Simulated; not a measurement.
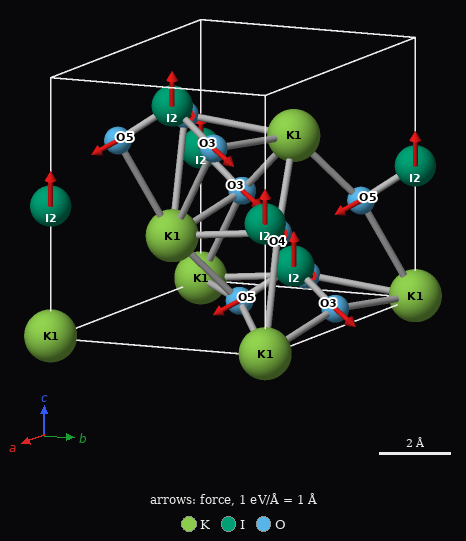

Starting geometry of a crystal of KIO$_{3}$ (set up in R3m) (coarse preliminary run) with the computed forces as red arrows. Style: ball-and-stick. Shown: the conventional cell (3 times the calculation's cell), from a free direction. Lengths and directions refer to the drawn axes.

Case: as before, with the keys of group ecut set back to the reference's.

All numbers below come from DFT PBE+D3(BJ)+ATM, scalar-relativistic, plane waves, PAW. Settings: plane-wave cutoff 420 eV; k-point mesh 3 × 3 × 3; occupations gaussian; smearing width 0.1 eV; no spin polarisation; atoms relaxed in a fixed cell; force threshold 0.06 eV/Å; at most 10 steps.

What follows when this structure is relaxed?

It isn't relaxed: the largest force vector, on I2, is 1.06 eV/Å. The final displacements follow the starting forces only in part (cosine between the two patterns 0.81). The largest moves, 0.032 Å, are those of O3, O4 and O5. O5 goes along [1 −1 0]. By element the largest moves are O 0.032 Å, I 0.007 Å, K 0.007 Å. The lattice vectors keep their values. Some distances before and after: I2–O3 1.818 → 1.850 Å, K1–O3 2.954 → 2.927 Å, K1–O3 (another image) 3.447 → 3.468 Å. The space group stays R3m (No. 160). Over 3 geometry steps the energy falls by 8.0 meV per atom. Largest force component: 1.1 eV/Å at the start, 0.0061 eV/Å at the end. The run took about 14 core-seconds on a shared host.
